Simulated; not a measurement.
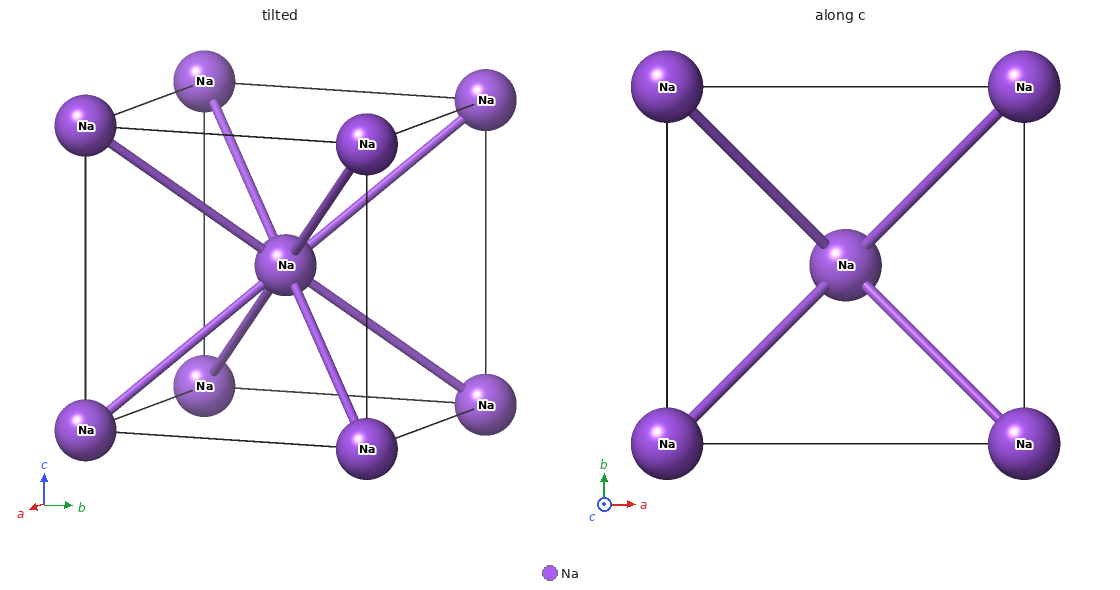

A ball-and-stick rendering, viewed slightly off an axis and along the c axis. One drawn cell (a repeat of the simulation cell) is framed, with atoms on its boundary repeated.

The lattice constants are a = 4.19 Å, b = 4.19 Å, c = 4.24 Å, α = 90.00°, β = 90.00°, γ = 90.00°.

### How many atoms does the cell contain?

2 (sodium), counting shared atoms by their share.

### What lies around Na?

Each Na has eight Na in a cubic arrangement at about 3.6 Å.

### Describe the bonded network.

The bonds build a three-dimensional framework.

### Which ideal structure underlies this cell?

Strictly the space group is I4/mmm (No. 139, within 0.01 Å). It is a distorted form of a body-centred cubic structure, space group Im-3m (No. 229) within 0.25 Å: body-centred cubic (W type).

The cell started as a measured structure from the Crystallography Open Database. The cell was then strained or its atoms displaced on purpose. It went into a calculation with the program.

Time and hardware: the run behind this took 4.6 s (wall time) on one thread of Intel Xeon Platinum 8375C (Ice Lake), with a peak memory of 0.32 GiB. The host was shared, and the program was a development build.
